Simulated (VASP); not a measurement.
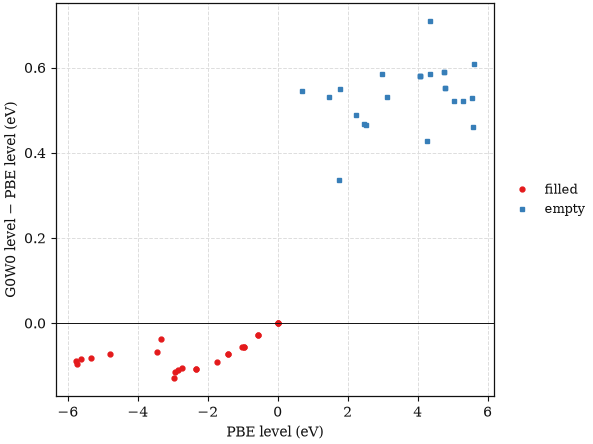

Change of each level from PBE to G0W0 against its PBE energy, both sets counted from their own valence top.

System: zincblende InP, space group F-43m (No. 216), 2 atoms in the primitive cell; cubic a = 5.861 Å. Starting point: PBE, VASP PAW PBE potentials, release 64 (In_d_GW, P_GW), no spin polarisation, no spin-orbit coupling, 4×4×4 k mesh, 420 eV cutoff, Gaussian smearing of 0.01 eV (VASP). Many-body step: G0W0 with GW iterations 1, cutoff of the response function 200 eV, frequency points 60 and empty bands 140.

What does G0W0 do to the gap?

Answer. Over the k points that were corrected, the smallest gap goes from 0.69 eV in PBE (direct at Γ) to 1.24 eV in G0W0 (direct at Γ), a change of +0.55 eV (+78 %).

What are the quasiparticle weights at the band edges?

Answer. The quasiparticle weight (renormalisation factor) lies between 0.71 and 0.77 for the top filled and first empty levels.

Is the valence band stretched or squeezed?

Answer. Down to 5.8 eV under the top, the filled levels keep their spacing within a few percent.

```csv
k point,PBE direct gap (eV),G0W0 direct gap (eV)
Γ,0.69,1.24
L,2.46,3.04
X,4.07,4.51
```

The k mesh is coarse (spacing up to 0.46 Å⁻¹), so the values aren't converged. Bands, screening cutoff and mesh are small and nothing is extrapolated, so the quasiparticle values aren't converged. Spin-orbit coupling is left out, which matters for In. The cell was derived from a database entry in an earlier step, so it needn't be the measured one.

Cost: the VASP run behind this (2 atoms in its input) needed 3.5 min of wall time on one MPI rank of Intel Xeon Platinum 8488C (Sapphire Rapids). Command: `mpirun -np 1 vasp_std > vasp.out`. The host was shared with other jobs, which can slow a run.
